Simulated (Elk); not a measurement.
## Optical-spectrum calculation of HoN (part 1 of 2)

- system: HoN (Fm-3m, 2 atoms in the cell)
- method: DFT, LDA (Perdew-Wang), all-electron APW+lo, Dirac cores, scalar-relativistic bands with second-variational spin-orbit coupling (Elk 11.2.3 (patched build))

The structure derives from an entry of the Crystallography Open Database. It belongs to a series of runs on one base structure; here: spin-orbit coupling with moments along z; Kerr spectrum broadened by 0.4 eV, Elk.

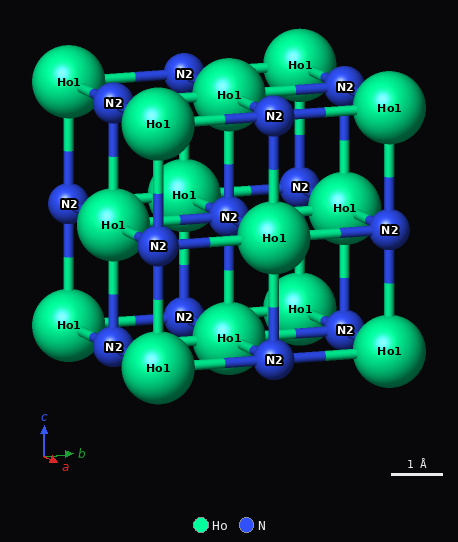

*The input geometry (ball-and-stick view of the cell 4 times as large as that of the calculation, set on its symmetry axes, seen slightly off an axis; atoms are numbered from 1 in the order of the input).*

Near neighbours in the crystal (not all of them lie inside the picture): Ho has 6 N at 2.44 Å; N has 6 Ho at 2.44 Å.

### The input (elk.in)
```
tasks
  0
  15

xctype
  3

rgkmax
  7.5

gmaxvr
  14.0

lmaxapw
  9

lmaxo
  7

lmaxi
  2

nrmtscf
  1.5

nempty
  14

epspot
  1e-06

epsengy
  1e-05

maxscl
  160

lradstp
  4

swidth
  0.0036749

reducebf
  0.5

spinpol
  .true.

cmagz
  .true.

spinorb
  .true.

sppath
  './'

avec
  0.00000000000 4.60148311346 4.60148311346
  4.60148311346 0.00000000000 4.60148311346
  4.60148311346 4.60148311346 0.00000000000

atoms
  2
  'Ho.in'
  1
  0.000000000000 0.000000000000 0.000000000000   0.00000 0.00000 -0.50000
  'N.in'
  1
  0.500000000000 0.500000000000 0.500000000000   0.00000 0.00000 0.00000

ngridk
  12 12 12

wplot
  90 100 1
  0 0.33
```

### Species file Ho.in
```
 'Ho'                                       : spsymb
 'holmium'                                  : spname
  -67.0000                                  : spzn
   300649.5814                              : spmass
  0.244339E-06    2.5700    51.3086    700    : rminsp, rmt, rmaxsp, nrmt
  20                                        : nstsp
   1   0   1   2.00000  T                   : nsp, lsp, ksp, occsp, spcore
   2   0   1   2.00000  T
   2   1   1   2.00000  T
   2   1   2   4.00000  T
   3   0   1   2.00000  T
   3   1   1   2.00000  T
   3   1   2   4.00000  T
   3   2   2   4.00000  T
   3   2   3   6.00000  T
   4   0   1   2.00000  T
   4   1   1   2.00000  T
   4   1   2   4.00000  T
   4   2   2   4.00000  T
   4   2   3   6.00000  T
   4   3   3   6.00000  F
   4   3   4   5.00000  F
   5   0   1   2.00000  F
   5   1   1   2.00000  F
   5   1   2   4.00000  F
   6   0   1   2.00000  F
   1                                        : apword
    0.1500   0  F                           : apwe0, apwdm, apwve
   0                                        : nlx
   7                                        : nlorb
   0   2                                    : lorbl, lorbord
    0.1500   0  F                           : lorbe0, lorbdm, lorbve
    0.1500   1  F
   1   2                                    : lorbl, lorbord
    0.1500   0  F                           : lorbe0, lorbdm, lorbve
    0.1500   1  F
   2   2                                    : lorbl, lorbord
    0.1500   0  F                           : lorbe0, lorbdm, lorbve
    0.1500   1  F
   3   2                                    : lorbl, lorbord
    0.1500   0  F                           : lorbe0, lorbdm, lorbve
    0.1500   1  F
   3   2                                    : lorbl, lorbord
    0.1500   0  F                           : lorbe0, lorbdm, lorbve
   -0.1044   0  T
   0   2                                    : lorbl, lorbord
    0.1500   0  F                           : lorbe0, lorbdm, lorbve
   -1.8527   0  T
   1   2                                    : lorbl, lorbord
    0.1500   0  F                           : lorbe0, lorbdm, lorbve
   -0.9014   0  T
```

### Species file N.in
```
 'N'                                        : spsymb
 'nitrogen'                                 : spname
  -7.00000                                  : spzn
   25532.65216                              : spmass
  0.755929E-06    1.6500    34.9411    300    : rminsp, rmt, rmaxsp, nrmt
   4                                        : nstsp
   1   0   1   2.00000  T                   : nsp, lsp, ksp, occsp, spcore
   2   0   1   2.00000  F
   2   1   1   1.00000  F
   2   1   2   2.00000  F
   1                                        : apword
    0.1500   0  F                           : apwe0, apwdm, apwve
   0                                        : nlx
   3                                        : nlorb
   0   2                                    : lorbl, lorbord
    0.1500   0  F                           : lorbe0, lorbdm, lorbve
    0.1500   1  F
   1   2                                    : lorbl, lorbord
    0.1500   0  F                           : lorbe0, lorbdm, lorbve
    0.1500   1  F
   0   2                                    : lorbl, lorbord
    0.1500   0  F                           : lorbe0, lorbdm, lorbve
   -0.6770   0  T
```

Run on 2 threads of Arm Neoverse V2, 24 GiB of memory available, shared host.

Command:
```bash
OMP_NUM_THREADS=2 elk
```

### Standard output
```
┌─────────────────────────────────┐
│ Elk code version 11.2.3 started │
└─────────────────────────────────┘

┌──────────────────┐
│ Current task : 0 │
└──────────────────┘

Warning(chksvso): spin-orbit splittings by the second variation are low, by 9 per cent in xenon's
 p shell and 22 in radon's: local-orbitals by j (lorbdm 7 and 8, zora) mend levels alone

┌───────────────────┐
│ Current task : 15 │
└───────────────────┘

Warning(chksvso): spin-orbit splittings by the second variation are low, by 9 per cent in xenon's
 p shell and 22 in radon's: local-orbitals by j (lorbdm 7 and 8, zora) mend levels alone

Info(writelsj):
 muffin-tin L, S and J expectation values written to LSJ.OUT

┌──────────────────┐
│ Elk code stopped │
└──────────────────┘
--- run 2 ---

┌─────────────────────────────────┐
│ Elk code version 11.2.3 started │
└─────────────────────────────────┘

┌──────────────────┐
│ Current task : 1 │
└──────────────────┘

Warning(chksvso): spin-orbit splittings by the second variation are low, by 9 per cent in xenon's
 p shell and 22 in radon's: local-orbitals by j (lorbdm 7 and 8, zora) mend levels alone

┌───────────────────┐
│ Current task : 15 │
└───────────────────┘

Warning(chksvso): spin-orbit splittings by the second variation are low, by 9 per cent in xenon's
 p shell and 22 in radon's: local-orbitals by j (lorbdm 7 and 8, zora) mend levels alone

Info(writelsj):
 muffin-tin L, S and J expectation values written to LSJ.OUT

┌────────────────────┐
│ Current task : 120 │
└────────────────────┘

Warning(chksvso): spin-orbit splittings by the second variation are low, by 9 per cent in xenon's
 p shell and 22 in radon's: local-orbitals by j (lorbdm 7 and 8, zora) mend levels alone

Info(writepmat):
 momentum matrix elements written to file PMAT.OUT

┌──────────────────┐
│ Elk code stopped │
└──────────────────┘
--- run 3 ---

┌─────────────────────────────────┐
│ Elk code version 11.2.3 started │
└─────────────────────────────────┘

┌────────────────────┐
│ Current task : 122 │
└────────────────────┘

Warning(chksvso): spin-orbit splittings by the second variation are low, by 9 per cent in xenon's
 p shell and 22 in radon's: local-orbitals by j (lorbdm 7 and 8, zora) mend levels alone

Info(dielectric):
 dielectric tensor written to EPSILON_ij.OUT
 optical conductivity written to SIGMA_ij.OUT
 plasma frequency written to PLASMA_ij.OUT
 for components
  i = 1, j = 1
  i = 1, j = 2

Info(moke):
 complex Kerr angle in degrees written to KERR.OUT

┌──────────────────┐
│ Elk code stopped │
└──────────────────┘
```

### INFO.OUT (set-up, first and last loops)
```
┌─────────────────────────┐
│ Elk code version 11.2.3 │
└─────────────────────────┘

All units are atomic (Hartree, Bohr, etc.)

┌──────────────────────────────────────────┐
│ Ground-state run resuming from STATE.OUT │
└──────────────────────────────────────────┘

Lattice vectors :
   0.000000000       4.601483113       4.601483113
   4.601483113       0.000000000       4.601483113
   4.601483113       4.601483113       0.000000000

Reciprocal lattice vectors :
 -0.6827348001      0.6827348001      0.6827348001
  0.6827348001     -0.6827348001      0.6827348001
  0.6827348001      0.6827348001     -0.6827348001

Unit cell volume      :    194.8603568
Brillouin zone volume :    1.272963970

Muffin-tin inner radius fraction :   0.1000000000E-01

Nuclei treated as point charges

Species : 1 (Ho)
 parameters loaded from : Ho.in
 name : holmium
 nuclear charge    :   -67.00000000
 electronic charge :    67.00000000
 atomic mass :    300649.5814
 muffin-tin radius :    2.570000000
 number of radial points in muffin-tin :   1049
 inner part over the whole radius :   0.9872828200E-02
 number on inner part of muffin-tin    :    757
 approximate nuclear radius :   0.9754464560E-04
 number of mesh points to nuclear radius :    405
 atomic positions (lattice), magnetic fields (Cartesian) :
  1 :   0.00000000  0.00000000  0.00000000    0.00000000  0.00000000  0.00000000

Species : 2 (N)
 parameters loaded from : N.in
 name : nitrogen
 nuclear charge    :   -7.000000000
 electronic charge :    7.000000000
 atomic mass :    25532.65216
 muffin-tin radius :    1.650000000
 number of radial points in muffin-tin :    449
 inner part over the whole radius :   0.9205196498E-02
 number on inner part of muffin-tin    :    309
 approximate nuclear radius :   0.4939692610E-04
 number of mesh points to nuclear radius :    138
 atomic positions (lattice), magnetic fields (Cartesian) :
  1 :   0.50000000  0.50000000  0.50000000    0.00000000  0.00000000  0.00000000

Total number of atoms per unit cell :    2
Total muffin-tin volume :    89.91957809
 ratio of muffin-tin to unit cell volume :   0.4614564992

Spin treatment :
 spin-polarised
 spin-orbit coupling
 global magnetic field (Cartesian) :    0.000000000       0.000000000       0.000000000
 collinear magnetisation in z-direction

Number of Bravais lattice symmetries :   48
Number of crystal symmetries         :    8
Crystal has inversion symmetry
Real symmetric eigensolver will be used

k-point grid :     18    18    18
k-point offset :    0.000000000       0.000000000       0.000000000
k-point set is reduced with full crystal symmetry group
Total number of k-points :      780

Muffin-tin radius times maximum |G+k| :    7.500000000
 using average radius
Maximum |G+k| for APW functions       :    3.554502370
Maximum (1/2)|G+k|²                   :    6.317243548
Maximum |G| for potential and density :    14.00000000
Constant for pseudocharge density :    9
 order of it for each species :   16  16
 order of it for pair densities of each species (exact exchange by exxq0 0: 17) :   16   5
Radial integration step length :    4

G-vector grid sizes :     30    30    30
Number of G-vectors :     9185

Maximum angular momentum used for
 APW functions            :    9
 outer part of muffin-tin :    7
 inner part of muffin-tin :    2

Total nuclear charge    :   -74.00000000
Total core charge       :    48.00000000
Total valence charge    :    26.00000000
Total excess charge     :    0.000000000
Total electronic charge :    74.00000000

Effective Wigner radius, rₛ :   0.8566453362

Number of empty states         :     28
Total number of valence states :     84
Total number of core states    :     48

Third-order local-orbitals added for an l without core states : T
Total number of local-orbitals :     42

Exchange-correlation functional :      3     0     0
 Perdew-Wang/Ceperley-Alder, Phys. Rev. B 45, 13244 (1992)
 gradient requirement :    0
 local density approximation (LDA)

Smearing type :    3
 Fermi-Dirac
Smearing width :   0.3674900000E-02
Effective electronic temperature (K) :    1160.441639

Mixing type :    3
 Broyden mixing, J. Phys. A: Math. Gen. 17, L317 (1984)

Potential read in from STATE.OUT

┌──────────────────────────────┐
│ Self-consistent loop started │
└──────────────────────────────┘

┌─────────────────┐
│ Loop number : 1 │
└─────────────────┘

Energies :
 Fermi                       :     0.32484188704335
 sum of occupied eigenvalues :     -7767.1468842160
 electron kinetic            :      13937.478198026
 core electron kinetic       :      13610.276629386
 Coulomb                     :     -26342.334830180
 Coulomb potential           :     -21346.133609699
 nuclear-nuclear             :     -1185.9368562428
 electron-nuclear            :     -28988.573603224
 Hartree                     :      3832.1756292869
 Madelung                    :     -15669.268025331
 xc potential                :     -358.29730237089
 xc effective B-field        :    -0.19412459905657
 external B-field            :      0.0000000000000
 exchange                    :     -262.91035480461
 correlation                 :     -7.2459448600308
 electron entropic           :    -0.79591695238114E-02
 total energy                :     -12675.020890988
 (external B-field energy excluded from total)

Charges :
 core                        :    48.00000000
 valence                     :    26.00000000
 interstitial                :    3.110520053
 muffin-tins (core leakage)
  species : 1 (Ho)
   atom 1                    :    64.89508837     (  0.1443248153E-04)
  species : 2 (N)
   atom 1                    :    5.994391573     (  0.8622551073E-07)
 total in muffin-tins        :    70.88947995
 total calculated charge     :    73.99915568
 total charge                :    74.00000000
 error                       :   0.8443154273E-03

Moments :
 interstitial                :   0.4534495889E-01
 muffin-tins
  species : 1 (Ho)
   atom 1                    :    3.731786836
  species : 2 (N)
   atom 1                    :   0.7834672738E-01
 total in muffin-tins        :    3.810133563
 total moment                :    3.855478522

┌─────────────────┐
│ Loop number : 2 │
└─────────────────┘
```

The Elk run behind this (2 atoms in its input) took 9 min (wall time) on 2 threads of Arm Neoverse V2. The machine was shared with other jobs.
